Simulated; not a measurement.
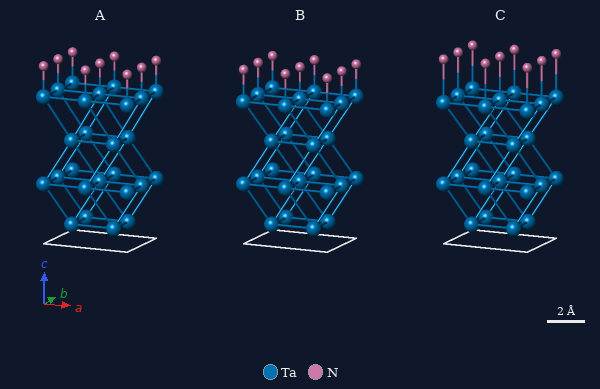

3 geometries from one constrained relaxation of a slab of composition Ta4N (cut from the Im-3m phase), in shuffled order. Style: ball-and-stick. Shown: the 2 × 2 repeat of the cell, outlined in the plane, without the vacuum, slightly off an axis.

Case: N put at a top Ta site. The slab is the (1 1 0) face of Ta with N on it. 2 atoms are held fixed.

Theory: DFT PBEsol, scalar-relativistic, plane waves, PAW. Settings: plane-wave cutoff 420 eV; k-point mesh 11 × 11 × 1; occupations gaussian; smearing width 0.1 eV; no spin polarisation; dipole correction; atoms relaxed in a fixed cell; force threshold 0.03 eV/Å; at most 70 steps.

### Order the frames from highest to lowest energy.

C, A, B. They are steps 0, 2, 5, at +2.020 eV per cell of the calculation, +0.219 eV per cell of the calculation relative to the last. The N atom moves most: 0.58 Å along the normal (−c). By element the largest moves are N 0.58 Å, Ta 0.05 Å. The cell doesn't change. Some distances before and after: N–Ta 2.420 → 1.789 Å, Ta–Ta 2.759 → 2.803 Å, Ta–Ta 3.210 → 3.248 Å. The energy falls by 2.020 eV per cell of the calculation in 5 geometry steps. The largest force component left free by the constraints goes from 4.4 to 0.01 eV/Å. Cost: 64 s on 2 threads of Intel(R) Xeon(R) Platinum 8488C (Sapphire Rapids) (shared host), peak memory 0.56 GiB.

Limits of the set-up: the cell has an odd number of electrons but was run without spin polarisation; the periodic images lie only 2.8 Å apart, so the values are limited by the cell's size.
